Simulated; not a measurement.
Zr15O32 (charge −2): field-gradient calculation (part 2 of 3)

Continued. System: Zr15O32 (defect cell, 47 atoms in the cell, total charge −2). Method: DFT, PBE, plane waves, PAW, spin-polarised; cutoff 420 eV, 3×3×3 k-mesh, Methfessel–Paxton smearing of 1 eV, collinear spins. The structure derives from an entry of the Crystallography Open Database. Some settings of this run were made unusual or wrong on purpose.

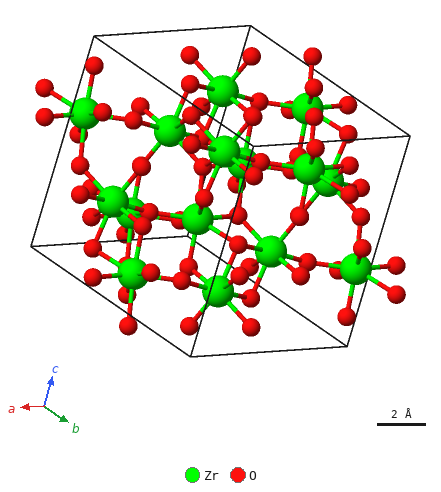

**Figure 1.** The structure as given in the input (ball-and-stick view of the cell of the calculation, seen at an oblique angle; bonded neighbours outside the cell are drawn too). An atom can appear more than once, as a periodic image.

### Output, continued
```
Per-site moments (μB) at R_I (Å): [(8.096518229489407e-9, 0.847398044192347), (1.5411635253715161e-9, 0.847398044192347), (9.03698040778512e-9, 0.8473980441923473), (-1.0173934657929383e-7, 0.8473980441923468), (8.245797291515123e-8, 0.8473980441923472), (2.694673887433135e-7, 0.8473980441923468), (1.4905186899064026e-7, 0.847398044192347), (-1.1690463534275508e-7, 0.8473980441923473), (1.11567116617199e-8, 0.8473980441923472), (-4.8732728587410457e-8, 0.847398044192347), (1.272086659756242e-7, 0.8473980441923472), (-1.6600075610871387e-7, 0.847398044192347), (-1.1581805690794547e-7, 0.847398044192347), (1.142201114300109e-7, 0.8473980441923468), (3.242868440102761e-8, 0.8473980441923468), (-4.1627630909713844e-8, 0.8878306602232844), (-1.394675373444623e-8, 0.887830660223284), (-1.1466538731520801e-5, 0.8963661894221505), (-1.1822639211810222e-7, 0.8878306602232837), (-6.751825929194487e-7, 0.8878306602232843), (4.6938211395227915e-7, 0.8878306602232844), (-2.7197826492619774e-7, 0.8878306602232844), (-1.7339660165062458e-8, 0.8878306602232844), (1.1466191660585287e-5, 0.887830660223284), (4.228310329373315e-9, 0.8878306602232844), (-2.1625288364499446e-7, 0.8878306602232835), (1.8613886189470187e-9, 0.887830660223284), (-6.712836328285287e-8, 0.8878306602232843), (-2.2391088685082438e-7, 0.8878306602232844), (-2.6934344523222716e-7, 0.8878306602232843), (-5.305908984042102e-6, 0.8878306602232843), (3.1350267813878e-6, 0.8513094550222685), (4.311165819641629e-7, 0.847398044192347), (-1.342223569225717e-7, 0.847398044192347), (-8.808965025146175e-8, 0.8473980441923473), (-1.4554349804481937e-8, 0.8473980441923468), (-8.888084568420805e-7, 0.8473980441923472), (-1.706549183024344e-7, 0.8473980441923468), (-8.748443900636727e-8, 0.847398044192347), (5.065263101333586e-7, 0.8473980441923473), (-2.1740668639743946e-7, 0.8473980441923472), (-1.2571960919019115e-6, 0.847398044192347), (9.123737823489965e-8, 0.8473980441923472), (6.948679961085293e-9, 0.847398044192347), (8.479418659572255e-6, 0.847398044192347), (-3.4776834406348917e-7, 0.8473980441923468), (1.1309961283412509e-7, 0.8473980441923468)]
Free energy (F): -80962.782494 eV
Harris-Foulkes:  -80962.782494 eV  (|F-HF|=3.70e-8)
Internal energy: -80964.194702 eV  (E = F + TS)
E sigma→0 (E₀):  -80963.135546 eV
Entropy (-TS):   1.412208 eV (30.047 meV/atom)
Fermi energy:    10.070437 eV
Step filling:    the computed levels leave a gap of 0.0000 eV = 0.0 smearing widths at the electron count; against every level under it full and every level over it empty, smearing changes F+E_penalty+E_count by +256.427 meV and its σ→0 estimate by -96.625 meV
--- Per-component energies (eV) ---
  E_band       = -1587.353451
  E_kinetic    = 10687.246126
  E_local      = -20775.498053  (includes V_loc(G=0)·N_el)
  E_nonlocal   = 2675.360841
  E_hartree    = 7047.093701
  E_xc         = -4838.293723
  E_vxc        = -5944.560352  (∫ρ·V_xc dr)
  E_paw        = -49351.806441  (= ΣΔE_a)
  E_vpaw       = -2324.166889  (= ΣTr[D̂ρ^β])
  E_aug_tail   = 0.079388  (compensation charges beyond the density's cutoff)
  E_ewald      = -26408.376541
  E_smearing   = 1.412208  (= −TS)
  E_closure    = -0.000000  (closes the sum)
  E_deformation_potential = -38.740654  (in the stress; not in F)
  Σ components = -80962.782494   (vs F -80962.782494, Δ=0.00e0)
--- Forces (eV/Å), atoms counted from 1 ---
  atom   1  Zr     0.05820337     0.04230471    -0.00045583
  atom   2  Zr     0.08595931     0.14249217     0.06690952
  atom   3  Zr    -0.10710700     0.15658185     0.12870797
  atom   4  Zr    -1.23305502    -1.39054346    -0.41863583
  atom   5  Zr     0.69181444     0.84872654    -0.25398768
  atom   6  Zr    -1.60292694     1.68774532    -0.42941312
  atom   7  Zr     0.74218602    -0.59468141    -0.01318078
  atom   8  Zr     1.23313737     0.05531306     1.03873154
  atom   9  Zr     0.18309373    -0.16667713    -0.25721829
  atom  10  Zr    -0.96586179     0.09721330    -1.47288416
  atom  11  Zr    -1.70806971    -0.05316389     1.17846373
  atom  12  Zr     0.30520046    -1.24390834    -1.28369962
  atom  13  Zr     0.07595306    -1.17712309     1.42889574
  atom  14  Zr     0.42490359     0.77156160    -0.47476421
  atom  15  Zr     0.25770235     0.61478388     0.88856162
  atom  16  O     -0.14337651     0.36436831    -0.07901419
  atom  17  O     -0.12393882     0.21339354    -0.07836660
  atom  18  O      0.82693250    -0.99648979     0.95170327
  atom  19  O     -0.10562518     0.19821645    -0.25519730
  atom  20  O      0.97694186     0.81507459    -0.79807365
  atom  21  O      0.01241292     0.08181477     0.19975358
  atom  22  O      0.05284837    -0.16766537     0.04072217
  atom  23  O     -0.16874197     0.12862448    -0.01301449
  atom  24  O      0.67067306     0.66612302     1.19750424
  atom  25  O      0.02817121    -0.14356966    -0.16504987
  atom  26  O      0.00985345    -0.24917865    -0.03266959
  atom  27  O      0.00057593    -0.16713438     0.07811149
  atom  28  O     -0.16894954    -0.02280943     0.05059685
  atom  29  O     -0.05488361     0.19793259    -0.07759643
  atom  30  O     -0.14380444    -0.10268233     0.14028209
  atom  31  O      0.86086867    -1.17663430    -0.84627423
  atom  32  O     -0.77707181     0.88208397     0.33705266
  atom  33  O      0.12945597    -0.20946969    -0.10155164
  atom  34  O     -0.07197251    -0.26929828    -0.08663805
  atom  35  O      0.12621505    -0.06300340    -0.18454025
  atom  36  O      0.21769691     0.16690269     0.05553697
  atom  37  O     -1.10417643    -0.52359530    -0.22796941
  atom  38  O      0.64649626    -0.02404663     0.11574788
  atom  39  O      0.15931564     0.06915995     0.19162750
  atom  40  O      0.03983790    -0.00600782     0.01877007
  atom  41  O     -0.11602618    -0.04871757     0.23573134
  atom  42  O      0.18908377     0.02313550     0.17696965
  atom  43  O      0.14543472     0.01542519     0.04773308
  atom  44  O     -0.24659802     0.00092351     0.14832388
  atom  45  O     -0.44180866     0.60529107    -1.11191383
  atom  46  O      0.09286272    -0.01423882    -0.03984277
  atom  47  O      0.04013814    -0.03469053    -0.01437045
  max |Σ_I F_I| component: 1.37e-4 eV/Å
--- Stress (GPa, compression-positive) ---
        1.076042      -0.304506      -0.579029
       -0.304506       1.154469      -0.009434
       -0.579029      -0.009433       0.485680
  P = ⅓ Tr σ = 0.9054 GPa (9.054 kbar)
--- PAW observables at the nuclei: V_zz in 10²¹ V/m², potentials from the cell's mean, atoms counted from 1 ---
  atom   1  Zr V_zz =    +5.304682   η = 0.1966   by run symmetry: allowed   C_q = -22.5749 MHz
            electrostatic potential = -5924.430642 V   contact ρ = 490528.410411 e/Å³   contact ρ_s (e/Å³): all electrons +0.000000, valence +0.000001
  atom   2  Zr V_zz =    +5.230726   η = 0.2296   by run symmetry: allowed   C_q = -22.2602 MHz
            electrostatic potential = -5924.448360 V   contact ρ = 490528.362107 e/Å³   contact ρ_s (e/Å³): all electrons +0.000000, valence -0.000000
  atom   3  Zr V_zz =    +5.257949   η = 0.1998   by run symmetry: allowed   C_q = -22.3760 MHz
            electrostatic potential = -5924.464104 V   contact ρ = 490528.315675 e/Å³   contact ρ_s (e/Å³): all electrons -0.000000, valence -0.000000
  atom   4  Zr V_zz =    +5.003496   η = 0.5223   by run symmetry: allowed   C_q = -21.2932 MHz
            electrostatic potential = -5924.687900 V   contact ρ = 490528.324325 e/Å³   contact ρ_s (e/Å³): all electrons -0.000001, valence -0.000002
  atom   5  Zr V_zz =    +4.758000   η = 0.4313   by run symmetry: allowed   C_q = -20.2484 MHz
            electrostatic potential = -5924.665316 V   contact ρ = 490528.005547 e/Å³   contact ρ_s (e/Å³): all electrons +0.000004, valence +0.000003
  atom   6  Zr V_zz =    +5.497750   η = 0.3238   by run symmetry: allowed   C_q = -23.3966 MHz
            electrostatic potential = -5924.727867 V   contact ρ = 490528.282682 e/Å³   contact ρ_s (e/Å³): all electrons +0.000004, valence +0.000005
  atom   7  Zr V_zz =    +4.959012   η = 0.1107   by run symmetry: allowed   C_q = -21.1039 MHz
            electrostatic potential = -5924.657035 V   contact ρ = 490528.011985 e/Å³   contact ρ_s (e/Å³): all electrons +0.000007, valence +0.000007
  atom   8  Zr V_zz =    +5.140873   η = 0.2542   by run symmetry: allowed   C_q = -21.8778 MHz
            electrostatic potential = -5924.679145 V   contact ρ = 490528.147415 e/Å³   contact ρ_s (e/Å³): all electrons +0.000002, valence +0.000002
  atom   9  Zr V_zz =    +5.109285   η = 0.2095   by run symmetry: allowed   C_q = -21.7434 MHz
            electrostatic potential = -5924.455926 V   contact ρ = 490528.267836 e/Å³   contact ρ_s (e/Å³): all electrons +0.000000, valence +0.000000
  atom  10  Zr V_zz =    +5.738008   η = 0.1007   by run symmetry: allowed   C_q = -24.4190 MHz
            electrostatic potential = -5924.695614 V   contact ρ = 490528.081521 e/Å³   contact ρ_s (e/Å³): all electrons +0.000002, valence +0.000001
  atom  11  Zr V_zz =    +5.093105   η = 0.3739   by run symmetry: allowed   C_q = -21.6745 MHz
            electrostatic potential = -5924.729322 V   contact ρ = 490528.453778 e/Å³   contact ρ_s (e/Å³): all electrons +0.000001, valence +0.000002
  atom  12  Zr V_zz =    +5.595577   η = 0.1036   by run symmetry: allowed   C_q = -23.8129 MHz
            electrostatic potential = -5924.679942 V   contact ρ = 490528.422284 e/Å³   contact ρ_s (e/Å³): all electrons -0.000001, valence -0.000001
  atom  13  Zr V_zz =    +5.057245   η = 0.1166   by run symmetry: allowed   C_q = -21.5219 MHz
            electrostatic potential = -5924.685635 V   contact ρ = 490527.975968 e/Å³   contact ρ_s (e/Å³): all electrons -0.000001, valence -0.000001
  atom  14  Zr V_zz =    +5.208481   η = 0.3684   by run symmetry: allowed   C_q = -22.1655 MHz
            electrostatic potential = -5924.590452 V   contact ρ = 490528.398583 e/Å³   contact ρ_s (e/Å³): all electrons +0.000001, valence +0.000002
  atom  15  Zr V_zz =    +5.252933   η = 0.3915   by run symmetry: allowed   C_q = -22.3547 MHz
            electrostatic potential = -5924.642356 V   contact ρ = 490528.263119 e/Å³   contact ρ_s (e/Å³): all electrons -0.000000, valence -0.000000
  atom  16  O  V_zz =    +1.160902   η = 0.5765   by run symmetry: allowed   C_q = -0.7180 MHz
            electrostatic potential = -626.483336 V   contact ρ = 2156.383537 e/Å³   contact ρ_s (e/Å³): all electrons -0.000000, valence -0.000000
  atom  17  O  V_zz =    +1.105403   η = 0.4656   by run symmetry: allowed   C_q = -0.6837 MHz
            electrostatic potential = -626.424791 V   contact ρ = 2156.337797 e/Å³   contact ρ_s (e/Å³): all electrons -0.000000, valence -0.000000
  atom  18  O  V_zz =    +3.778918   η = 0.6482   by run symmetry: allowed   C_q = -2.3373 MHz
            electrostatic potential = -627.030658 V   contact ρ = 2159.274177 e/Å³   contact ρ_s (e/Å³): all electrons -0.000017, valence -0.000033
  atom  19  O  V_zz =    +1.041652   η = 0.6153   by run symmetry: allowed   C_q = -0.6443 MHz
            electrostatic potential = -626.430404 V   contact ρ = 2156.454522 e/Å³   contact ρ_s (e/Å³): all electrons -0.000000, valence -0.000001
  atom  20  O  V_zz =    +3.344940   η = 0.5849   by run symmetry: allowed   C_q = -2.0689 MHz
            electrostatic potential = -626.972787 V   contact ρ = 2158.827863 e/Å³   contact ρ_s (e/Å³): all electrons -0.000002, valence -0.000003
  atom  21  O  V_zz =    +1.127902   η = 0.2234   by run symmetry: allowed   C_q = -0.6976 MHz
            electrostatic potential = -626.420663 V   contact ρ = 2156.410365 e/Å³   contact ρ_s (e/Å³): all electrons +0.000001, valence +0.000002
  atom  22  O  V_zz =    +0.948876   η = 0.7673   by run symmetry: allowed   C_q = -0.5869 MHz
            electrostatic potential = -626.425747 V   contact ρ = 2156.429566 e/Å³   contact ρ_s (e/Å³): all electrons -0.000001, valence -0.000001
  atom  23  O  V_zz =    +1.002550   η = 0.9245   by run symmetry: allowed   C_q = -0.6201 MHz
            electrostatic potential = -626.462139 V   contact ρ = 2156.451232 e/Å³   contact ρ_s (e/Å³): all electrons -0.000000, valence -0.000000
  atom  24  O  V_zz =    +3.260804   η = 0.0935   by run symmetry: allowed   C_q = -2.0169 MHz
            electrostatic potential = -626.863265 V   contact ρ = 2158.619156 e/Å³   contact ρ_s (e/Å³): all electrons +0.000022, valence +0.000039
  atom  25  O  V_zz =    +1.097253   η = 0.4569   by run symmetry: allowed   C_q = -0.6787 MHz
            electrostatic potential = -626.423638 V   contact ρ = 2156.495105 e/Å³   contact ρ_s (e/Å³): all electrons +0.000000, valence +0.000000
  atom  26  O  V_zz =    +0.923192   η = 0.9646   by run symmetry: allowed   C_q = -0.5710 MHz
            electrostatic potential = -626.419040 V   contact ρ = 2156.473374 e/Å³   contact ρ_s (e/Å³): all electrons -0.000000, valence -0.000001
  atom  27  O  V_zz =    +1.135208   η = 0.4933   by run symmetry: allowed   C_q = -0.7022 MHz
            electrostatic potential = -626.439766 V   contact ρ = 2156.362624 e/Å³   contact ρ_s (e/Å³): all electrons -0.000000, valence -0.000000
  atom  28  O  V_zz =    -1.329890   η = 0.9494   by run symmetry: allowed   C_q = +0.8226 MHz
            electrostatic potential = -626.334919 V   contact ρ = 2156.581849 e/Å³   contact ρ_s (e/Å³): all electrons -0.000000, valence -0.000000
  atom  29  O  V_zz =    +1.363784   η = 0.4133   by run symmetry: allowed   C_q = -0.8435 MHz
            electrostatic potential = -626.455533 V   contact ρ = 2156.416771 e/Å³   contact ρ_s (e/Å³): all electrons -0.000001, valence -0.000001
  atom  30  O  V_zz =    +1.044041   η = 0.4847   by run symmetry: allowed   C_q = -0.6458 MHz
            electrostatic potential = -626.446160 V   contact ρ = 2156.422699 e/Å³   contact ρ_s (e/Å³): all electrons -0.000000, valence -0.000001
  atom  31  O  V_zz =    +2.337297   η = 0.2624   by run symmetry: allowed   C_q = -1.4457 MHz
            electrostatic potential = -627.115826 V   contact ρ = 2158.805157 e/Å³   contact ρ_s (e/Å³): all electrons -0.000012, valence -0.000020
  atom  32  O  V_zz =    -3.175981   η = 0.1757   by run symmetry: allowed   C_q = +1.9644 MHz
            electrostatic potential = -627.119581 V   contact ρ = 2160.436465 e/Å³   contact ρ_s (e/Å³): all electrons +0.000005, valence +0.000009
  atom  33  O  V_zz =    -1.062233   η = 0.1591   by run symmetry: allowed   C_q = +0.6570 MHz
            electrostatic potential = -626.809077 V   contact ρ = 2156.820145 e/Å³   contact ρ_s (e/Å³): all electrons +0.000001, valence +0.000001
  atom  34  O  V_zz =    +0.875478   η = 0.7463   by run symmetry: allowed   C_q = -0.5415 MHz
            electrostatic potential = -626.874423 V   contact ρ = 2156.782627 e/Å³   contact ρ_s (e/Å³): all electrons -0.000000, valence -0.000000
  atom  35  O  V_zz =    +1.195291   η = 0.5735   by run symmetry: allowed   C_q = -0.7393 MHz
            electrostatic potential = -626.917435 V   contact ρ = 2156.725791 e/Å³   contact ρ_s (e/Å³): all electrons -0.000000, valence -0.000000
  atom  36  O  V_zz =    +0.953093   η = 0.6209   by run symmetry: allowed   C_q = -0.5895 MHz
            electrostatic potential = -626.897914 V   contact ρ = 2156.637570 e/Å³   contact ρ_s (e/Å³): all electrons -0.000000, valence -0.000000
  atom  37  O  V_zz =    -3.007108   η = 0.3691   by run symmetry: allowed   C_q = +1.8600 MHz
            electrostatic potential = -627.099231 V   contact ρ = 2160.455555 e/Å³   contact ρ_s (e/Å³): all electrons -0.000001, valence -0.000002
  atom  38  O  V_zz =    +1.027065   η = 0.8767   by run symmetry: allowed   C_q = -0.6353 MHz
            electrostatic potential = -627.007026 V   contact ρ = 2156.765524 e/Å³   contact ρ_s (e/Å³): all electrons -0.000000, valence -0.000000
  atom  39  O  V_zz =    +0.873861   η = 0.4397   by run symmetry: allowed   C_q = -0.5405 MHz
            electrostatic potential = -626.844588 V   contact ρ = 2156.769946 e/Å³   contact ρ_s (e/Å³): all electrons -0.000000, valence -0.000001
  atom  40  O  V_zz =    -0.920449   η = 0.6241   by run symmetry: allowed   C_q = +0.5693 MHz
            electrostatic potential = -626.890205 V   contact ρ = 2156.926918 e/Å³   contact ρ_s (e/Å³): all electrons +0.000001, valence +0.000001
  atom  41  O  V_zz =    +1.002257   η = 0.6237   by run symmetry: allowed   C_q = -0.6199 MHz
            electrostatic potential = -626.937824 V   contact ρ = 2156.779401 e/Å³   contact ρ_s (e/Å³): all electrons -0.000000, valence -0.000001
  atom  42  O  V_zz =    -0.800443   η = 0.2653   by run symmetry: allowed   C_q = +0.4951 MHz
            electrostatic potential = -626.860404 V   contact ρ = 2156.881396 e/Å³   contact ρ_s (e/Å³): all electrons -0.000002, valence -0.000004
  atom  43  O  V_zz =    +1.545687   η = 0.4776   by run symmetry: allowed   C_q = -0.9560 MHz
            electrostatic potential = -626.892844 V   contact ρ = 2156.841502 e/Å³   contact ρ_s (e/Å³): all electrons -0.000000, valence -0.000000
  atom  44  O  V_zz =    -1.133206   η = 0.7888   by run symmetry: allowed   C_q = +0.7009 MHz
            electrostatic potential = -626.917302 V   contact ρ = 2156.762923 e/Å³   contact ρ_s (e/Å³): all electrons -0.000000, valence -0.000000
  atom  45  O  V_zz =    +4.208783   η = 0.4624   by run symmetry: allowed   C_q = -2.6032 MHz
            electrostatic potential = -626.985741 V   contact ρ = 2159.702203 e/Å³   contact ρ_s (e/Å³): all electrons +0.000011, valence +0.000023
  atom  46  O  V_zz =    +0.928740   η = 0.4000   by run symmetry: allowed   C_q = -0.5744 MHz
            electrostatic potential = -626.867306 V   contact ρ = 2156.801648 e/Å³   contact ρ_s (e/Å³): all electrons -0.000000, valence -0.000001
  atom  47  O  V_zz =    +0.965525   η = 0.4160   by run symmetry: allowed   C_q = -0.5972 MHz
            electrostatic potential = -626.936642 V   contact ρ = 2156.655678 e/Å³   contact ρ_s (e/Å³): all electrons +0.000000, valence +0.000000
--- Band table (eV; the first three rows and the last of 28) ---
```

The run behind this (47 atoms in its input) needed 5.8 min of wall time on 4 threads of Intel Xeon at 2.6 GHz (Ice Lake), with a peak memory of 4.8 GiB. The command was `dft run input.yaml --threads 4 --pin off --max-ram 10240MiB --backend cpu --events-out ev --progress --plain --runs-dir out`. The host was shared with other jobs. The program was a development build.
